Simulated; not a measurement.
**SnO$_{2}$: one change and its effect**

System: SnO$_{2}$ (P4₂/mnm, 12 atoms in the cell).
Method of run 1: DFT PBE, scalar-relativistic, plane waves, PAW, no spin polarisation.

The structure comes from a database or a generator, so it may or may not be a known phase. Text and figures count atoms from 1; the logs count them from 0 in places.

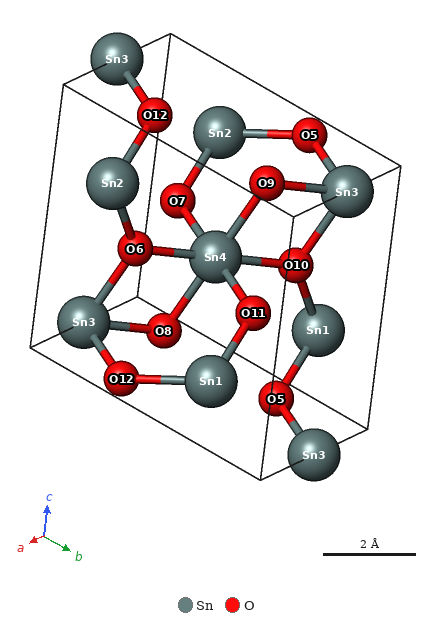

**Figure 1.** The structure as given in the input (ball-and-stick view of the cell of the calculation, seen slightly off an axis; atoms are numbered from 1 in the order of the input). An atom can appear more than once, as a periodic image. Near neighbours in the periodic cell (some may lie outside the picture): Sn has 6 O at 2.09 Å; O has 3 Sn at 2.09 Å.

**Input, run 1**
```yaml
crystal:
  lattice:
    - [-3.238253951, 3.4134894693, 3.4135207876]
    - [3.238253951, -3.4134894693, 3.4135207876]
    - [3.238253951, 3.4134894693, -3.4135207876]
  atoms:
    - { symbol: Sn, position: [0.9999994768, 0.7499994768, 0.25] }
    - { symbol: Sn, position: [5.232e-07, 0.2500005232, 0.75] }
    - { symbol: Sn, position: [0.5, 0.0, 0.0] }
    - { symbol: Sn, position: [0.5, 0.5, 0.5] }
    - { symbol: O, position: [0.1934204716, 0.6934207181, 2.465e-07] }
    - { symbol: O, position: [0.6934247751, 0.2500025463, 0.4434222287] }
    - { symbol: O, position: [0.1934204716, 0.1934202251, 0.4999997535] }
    - { symbol: O, position: [0.3065803176, 0.2500025463, 0.0565777713] }
    - { symbol: O, position: [0.6934196824, 0.7499974537, 0.9434222287] }
    - { symbol: O, position: [0.3065752249, 0.7499974537, 0.5565777713] }
    - { symbol: O, position: [0.8065795284, 0.8065797749, 0.5000002465] }
    - { symbol: O, position: [0.8065795284, 0.3065792819, 0.9999997535] }
basis:
  ecutwfc: 420
kpoints:
  mp_grid: { grid: [6, 6, 6] }
  band_path:
    path:
      - [[0.0, 0.0, 0.0], [0.0, -0.5, 0.5], [-0.5, -0.50000459, 0.50000459], [0.0, 0.0, 0.0], [-0.5, 0.5, 0.5], [-0.5, 0.0, 1.0], [-1.0, -4.59e-06, 1.00000459], [-0.5, 0.5, 0.5]]
      - [[0.0, -0.5, 0.5], [-0.5, 0.0, 1.0]]
      - [[-0.5, -0.50000459, 0.50000459], [-1.0, -4.59e-06, 1.00000459]]
    npoints: 10
hamiltonian:
  xc: pbe
scf:
  occupations: { method: gaussian, width: 0.02 }
  n_extra_bands: 30
output:
  forces: true
  stress: true
  eigenvalues: true
  populations: true
  dos: { projected: true, de: 0.02, nscf_kmesh: { grid: [9, 9, 9] } }
  bader: false
  write_density: true
  write_potential: true
  elf: true
  volumetric_format: npy
```

Launched with:
```bash
dft run input.yaml --threads 1 --pin off --max-ram 2560MiB --backend cpu --events-out ev --progress --plain --runs-dir out
```

Hardware: 1 thread of Arm Neoverse V1, 24 GiB of memory available, shared host.

**Output, shortened to warnings, some set-up lines, iterations and results (run 1)**
```
Warning: the atoms were moved onto the symmetric positions of the space group found under crystal.symmetry.tolerance 1.0e-5 (fractional; no operation is sought that the atoms, as they stand in a round, miss by more than twice it, and no atom is moved by as much as it), and the run uses the moved positions. Before a round's move an operation carried an atom to 3.48e-5 Å from where it should land, …
Warning: 16 symmetry operations that the atoms keep within the bar at which the run's group was sought (crystal.symmetry.tolerance 1.0e-5, or twice it) were not taken beside the 16 unitary ones that the detection took (of a slab, those that keep its plane). If the more symmetric cell is meant, write the vectors of crystal.lattice to more decimals, or, with the positions in fractional coordinates, …
Basis set: ecut = 420 eV, 2975 PW (Γ), exchange–correlation on 80×80×80 points (8 copies of the dense FFT grid, shifted against one another)
Symmetry: 16 space group operations
k-points: 46 of 216
Initial density: superposition of atomic densities (neutral atoms: chi_scale 0, normalization atom), corrected by the library's trained network
[...]
SCF iter   1: F=—  HF=-28635.936508 eV  |F-HF|=—  |Δ(HF+E_count)|=         —  Δρ=1.29e-3  dr2=1.11e-3  ethr=1.77e-3  ⟨swp⟩=5.7  Hψ=15982  notcnv=0  defer=509
SCF iter   2: F=—  HF=-28635.938208 eV  |F-HF|=—  |Δ(HF+E_count)|=   1.70e-3  Δρ=6.29e-4  dr2=2.28e-4  ethr=1.07e-6  ⟨swp⟩=2.5  Hψ=6992  notcnv=0  defer=986
SCF iter   3: F=—  HF=-28635.938702 eV  |F-HF|=—  |Δ(HF+E_count)|=   4.94e-4  Δρ=2.80e-4  dr2=6.39e-5  ethr=2.19e-7  ⟨swp⟩=2.8  Hψ=5065  notcnv=0  defer=986
SCF iter   4: F=—  HF=-28635.938878 eV  |F-HF|=—  |Δ(HF+E_count)|=   1.76e-4  Δρ=3.55e-5  dr2=1.62e-6  ethr=6.14e-8  ⟨swp⟩=2.0  Hψ=4107  notcnv=0  defer=986
SCF iter   5: F=—  HF=-28635.938881 eV  |F-HF|=—  |Δ(HF+E_count)|=   2.40e-6  Δρ=1.24e-5  dr2=1.63e-7  ethr=1.56e-9  ⟨swp⟩=2.0  Hψ=5025  notcnv=0  defer=986
SCF iter   6: F=-28635.938881 eV  HF=-28635.938881 eV  |F-HF|=2.40e-8  |Δ(HF+E_count)|=   9.10e-8  Δρ=7.40e-6  dr2=6.45e-8  ethr=9.62e-11  ⟨swp⟩=18.3  Hψ=31830  notcnv=0
SCF 1 converged in 6 iterations: F = -28635.938881 eV  dr2 = 6.45e-8
NSCF: frozen V_eff on 93 k-points
NSCF: frozen V_eff on 125 k-points
SCF converged after 6 iterations
Free energy (F): -28635.938881 eV
Harris-Foulkes:  -28635.938881 eV  (|F-HF|=2.40e-8)
Internal energy: -28635.938881 eV  (E = F + TS)
E sigma→0 (E₀):  -28635.938881 eV
Fermi energy:    9.081507 eV
--- Per-component energies (eV) ---
  E_band       = -309.477922
  E_kinetic    = 2155.973210
  E_local      = -5927.176075  (includes V_loc(G=0)·N_el)
  E_nonlocal   = 267.672151
  E_hartree    = 3047.916266
  E_xc         = -2106.478095
  E_vxc        = -1123.306165  (∫ρ·V_xc dr)
  E_paw        = -17856.700382  (= ΣΔE_a)
  E_vpaw       = -1778.496869  (= ΣTr[D̂ρ^β])
  E_aug_tail   = 0.019727  (compensation charges beyond the density's cutoff)
  E_ewald      = -8217.165683
  E_smearing   = -0.000000  (= −TS)
  E_closure    = 0.000000  (closes the sum)
  Σ components = -28635.938881   (vs F -28635.938881, Δ=0.00e0)
--- Forces (eV/Å), atoms counted from 1 ---
  atom   1  Sn     0.00000000    -0.00000000     0.00000000
  atom   2  Sn     0.00000000     0.00000000     0.00000000
  atom   3  Sn     0.00000000     0.00000000     0.00000000
  atom   4  Sn     0.00000000     0.00000000    -0.00000000
  atom   5  O     -0.00000000     0.00000000     0.00012623
  atom   6  O     -0.00000000    -0.00021150     0.00000000
  atom   7  O     -0.00000000     0.00000000     0.00012623
  atom   8  O      0.00000000     0.00021150     0.00000000
  atom   9  O     -0.00000000    -0.00021150     0.00000000
  atom  10  O      0.00000000     0.00021150     0.00000000
  atom  11  O      0.00000000    -0.00000000    -0.00012623
  atom  12  O      0.00000000    -0.00000000    -0.00012623
  max |Σ_I F_I| component: 1.39e-17 eV/Å
--- Stress (GPa, compression-positive) ---
       -0.004375       0.000000       0.000000
        0.000000       0.005783      -0.000000
        0.000000      -0.000000       0.001776
  P = ⅓ Tr σ = 0.0011 GPa (0.011 kbar)
--- Löwdin populations: 12 sites ---
  site symbol       q [e]
     0     Sn     12.2819
     1     Sn     12.2819
     2     Sn     12.2819
     3     Sn     12.2819
     4      O      6.7953
     5      O      6.7953
     6      O      6.7953
     7      O      6.7953
     8      O      6.7953
     9      O      6.7953
    10      O      6.7953
    11      O      6.7953
  spilling = 0.004903 (of n_electrons = 104.000000)
```

The input of run 2 differs as follows (lines with − go, lines with + come):
```diff
-  xc: pbe
+  xc: pbesol
```

What does this change do to the results?

The total energies belong to different methods, so their difference says nothing on which is more stable or more accurate. The gap on the mesh goes from 0.68 to 0.58 eV. The pressure goes from 0.00 to −5.80 GPa. The largest force goes from 0.000 to 0.061 eV/Å. The functional changes from PBE to PBEsol. Along LDA, PBEsol, PBE and RPBE the binding weakens and the preferred volume grows, so the same cell is under more pressure with the later ones. The SCF takes 8 iterations against 6.

**Output, shortened to warnings, some set-up lines, iterations and results (run 2)**
```
Warning: the atoms were moved onto the symmetric positions of the space group found under crystal.symmetry.tolerance 1.0e-5 (fractional; no operation is sought that the atoms, as they stand in a round, miss by more than twice it, and no atom is moved by as much as it), and the run uses the moved positions. Before a round's move an operation carried an atom to 3.48e-5 Å from where it should land, …
Warning: 16 symmetry operations that the atoms keep within the bar at which the run's group was sought (crystal.symmetry.tolerance 1.0e-5, or twice it) were not taken beside the 16 unitary ones that the detection took (of a slab, those that keep its plane). If the more symmetric cell is meant, write the vectors of crystal.lattice to more decimals, or, with the positions in fractional coordinates, …
Basis set: ecut = 420 eV, 2975 PW (Γ), exchange–correlation on 80×80×80 points (8 copies of the dense FFT grid, shifted against one another)
Symmetry: 16 space group operations
k-points: 46 of 216
Initial density: superposition of atomic densities (neutral atoms: chi_scale 0, normalization atom), corrected by the library's trained network
[...]
SCF iter   1: F=—  HF=-28286.138248 eV  |F-HF|=—  |Δ(HF+E_count)|=         —  Δρ=1.62e-2  dr2=3.20e-1  ethr=1.77e-3  ⟨swp⟩=5.7  Hψ=16164  notcnv=0  defer=468
SCF iter   2: F=—  HF=-28286.049235 eV  |F-HF|=—  |Δ(HF+E_count)|=   8.90e-2  Δρ=3.06e-3  dr2=6.64e-3  ethr=3.08e-4  ⟨swp⟩=2.0  Hψ=5409  notcnv=0  defer=1132
SCF iter   3: F=—  HF=-28286.047592 eV  |F-HF|=—  |Δ(HF+E_count)|=   1.64e-3  Δρ=1.13e-3  dr2=1.28e-3  ethr=6.38e-6  ⟨swp⟩=2.0  Hψ=4938  notcnv=0  defer=1132
SCF iter   4: F=—  HF=-28286.047681 eV  |F-HF|=—  |Δ(HF+E_count)|=   8.95e-5  Δρ=3.01e-4  dr2=1.16e-4  ethr=1.23e-6  ⟨swp⟩=2.7  Hψ=4741  notcnv=0  defer=1132
SCF iter   5: F=—  HF=-28286.047727 eV  |F-HF|=—  |Δ(HF+E_count)|=   4.60e-5  Δρ=3.62e-5  dr2=2.21e-6  ethr=1.11e-7  ⟨swp⟩=2.7  Hψ=4340  notcnv=0  defer=1132
SCF iter   6: F=—  HF=-28286.047746 eV  |F-HF|=—  |Δ(HF+E_count)|=   1.85e-5  Δρ=1.09e-5  dr2=1.53e-7  ethr=2.13e-9  ⟨swp⟩=2.0  Hψ=4402  notcnv=0  defer=1132
SCF iter   7: F=—  HF=-28286.047746 eV  |F-HF|=—  |Δ(HF+E_count)|=   2.90e-8  Δρ=1.15e-5  dr2=1.73e-7  ethr=9.62e-11  ⟨swp⟩=18.3  Hψ=31237  notcnv=0
SCF iter   8: F=-28286.047746 eV  HF=-28286.047746 eV  |F-HF|=4.58e-10  |Δ(HF+E_count)|=   3.29e-8  Δρ=1.20e-6  dr2=2.17e-9  ethr=9.62e-11  ⟨swp⟩=7.6  Hψ=19434  notcnv=0
SCF 1 converged in 8 iterations: F = -28286.047746 eV  dr2 = 2.17e-9
NSCF: frozen V_eff on 93 k-points
NSCF: frozen V_eff on 125 k-points
SCF converged after 8 iterations
Free energy (F): -28286.047746 eV
Harris-Foulkes:  -28286.047746 eV  (|F-HF|=4.58e-10)
Internal energy: -28286.047746 eV  (E = F + TS)
E sigma→0 (E₀):  -28286.047746 eV
Fermi energy:    8.904944 eV
--- Per-component energies (eV) ---
  E_band       = -321.129399
  E_kinetic    = 2150.196498
  E_local      = -5922.261987  (includes V_loc(G=0)·N_el)
  E_nonlocal   = 276.810618
  E_hartree    = 3033.801459
  E_xc         = -2084.936471
  E_vxc        = -1120.125110  (∫ρ·V_xc dr)
  E_paw        = -17523.933483  (= ΣΔE_a)
  E_vpaw       = -1773.372845  (= ΣTr[D̂ρ^β])
  E_aug_tail   = 0.019640  (compensation charges beyond the density's cutoff)
  E_ewald      = -8217.165683
  E_core_change = 1.421662  (= ΣΔE_core)
  E_smearing   = -0.000000  (= −TS)
  E_closure    = 0.000000  (closes the sum)
  Σ components = -28286.047746   (vs F -28286.047746, Δ=0.00e0)
--- Forces (eV/Å), atoms counted from 1 ---
  atom   1  Sn     0.00000000    -0.00000000    -0.00000000
  atom   2  Sn     0.00000000    -0.00000000     0.00000000
  atom   3  Sn     0.00000000    -0.00000000     0.00000000
  atom   4  Sn     0.00000000    -0.00000000     0.00000000
  atom   5  O     -0.00000000     0.00000000    -0.06095600
  atom   6  O     -0.00000000    -0.06132487     0.00000000
  atom   7  O     -0.00000000    -0.00000000    -0.06095600
  atom   8  O      0.00000000     0.06132487     0.00000000
  atom   9  O     -0.00000000    -0.06132487     0.00000000
  atom  10  O      0.00000000     0.06132487     0.00000000
  atom  11  O      0.00000000    -0.00000000     0.06095600
  atom  12  O      0.00000000    -0.00000000     0.06095600
  max |Σ_I F_I| component: 3.47e-17 eV/Å
--- Stress (GPa, compression-positive) ---
       -6.426420       0.000000       0.000000
        0.000000      -5.477929      -0.000000
        0.000000      -0.000000      -5.481390
  P = ⅓ Tr σ = -5.7952 GPa (-57.952 kbar)
--- Löwdin populations: 12 sites ---
  site symbol       q [e]
     0     Sn     12.3194
     1     Sn     12.3194
     2     Sn     12.3194
     3     Sn     12.3194
     4      O      6.7745
     5      O      6.7745
     6      O      6.7745
     7      O      6.7745
     8      O      6.7745
     9      O      6.7745
    10      O      6.7745
    11      O      6.7745
  spilling = 0.005059 (of n_electrons = 104.000000)
```

**The two runs side by side**

```tsv
quantity	run 1	run 2
outcome	converged	converged
free energy per atom (eV)	−2386.3282	−2357.1706
gap on the mesh (eV)	0.68	0.58
pressure (GPa)	0.00	−5.80
largest force (eV/Å)	0.000	0.061
SCF iterations	6	8
irreducible k-points	46	46
plane waves at Γ	2975	2975
wall time (shared host)	2.8 min	2.9 min
```

For both runs: Warnings: near-symmetries of the structure were not used; the structure was made exactly symmetric. For run 2: The cell is under a tension of 5.8 GPa at this level, so it is not at its volume of zero pressure.
